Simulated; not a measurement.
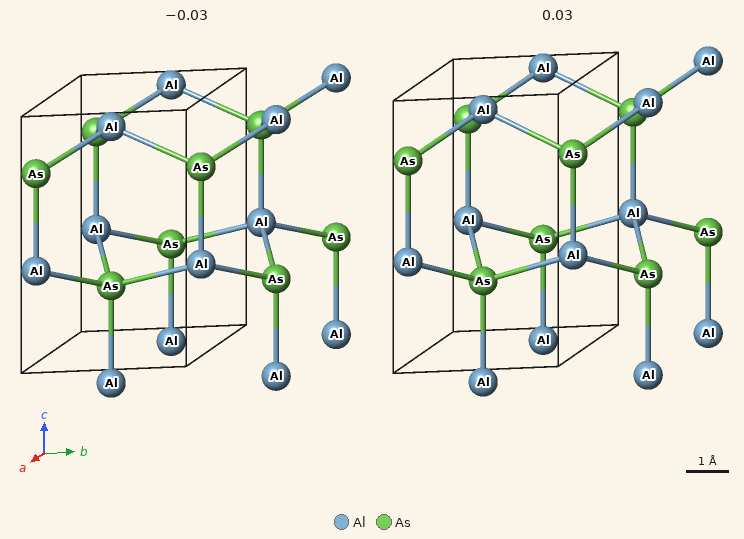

Solid AlAs (set up in P6_3mc), under strain along c alone (the other axes held, atoms relaxed), with energies (extrapolated to zero smearing) counted from the relaxed crystal, which is the row at zero. The picture shows the first and the last member. A ball-and-stick model of the cell of the calculation, repeated 2 × 2 × 1 with one cell outlined, seen slightly off an axis.

Computed with an electronic-structure code: DFT PBE, scalar-relativistic, plane waves, PAW. Settings: plane-wave cutoff 420 eV; k-point mesh 12 × 12 × 4; occupations gaussian; smearing width 0.02 eV; no spin polarisation; atoms relaxed in a fixed cell; force threshold 0.008 eV/Å.

```csv
strain,energy (meV/atom),a (Å),c (Å),band gap (eV)
−0.03,9.78,4.042,6.442,1.44
−0.02,?,?,?,?
−0.01,1.09,4.042,6.575,1.65
0.0,0.00,4.042,6.641,1.70
0.01,0.98,4.042,6.708,1.64
0.02,3.94,4.042,6.774,1.54
0.03,8.80,4.042,6.840,1.42
```

Question: Fill in the missing row.

Answer: A parabola through three neighbouring rows (−0.03, −0.01, 0.0) gives, with Lagrange weights, (0.3333)(9.78) + (1.0000)(1.09) + (−0.3333)(0.00) = 4.35 meV/atom. The calculation gives 4.33 meV/atom (a = 4.042 Å, c = 6.508 Å). The estimate is 0.02 meV/atom too high. For the gap a parabola through the rows −0.03, −0.01, 0.0 gives 1.56 eV, and the calculation 1.57 eV (semilocal gaps, lower than measured ones as a rule). From the first member to the last: Al–As 2.444 → 2.540 Å, Al–As 2.459 → 2.494 Å.

The whole series:

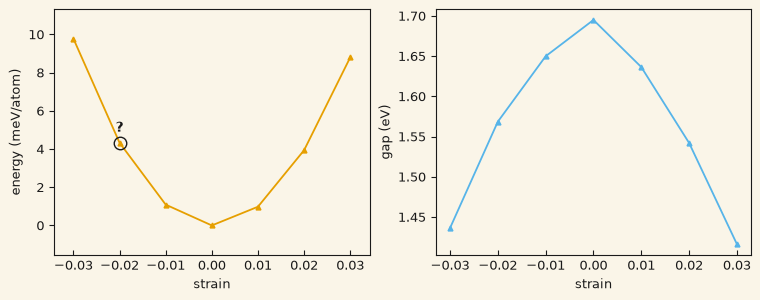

Wall time of the runs with 4 atoms in the input, where recorded: PBE single point, 8.6 s on one thread of Arm Neoverse V1; PBE relaxation (5 runs), 21 to 22 s each on one thread of Arm Neoverse V2. Launch command: `dft run input.yaml --threads 1 --pin off --max-ram 2560MiB --backend cpu --events-out ev --progress --plain --runs-dir out`. The times give a sense of scale, and aren't a controlled comparison. The hosts were shared, so the times are rough. The program was a development build.
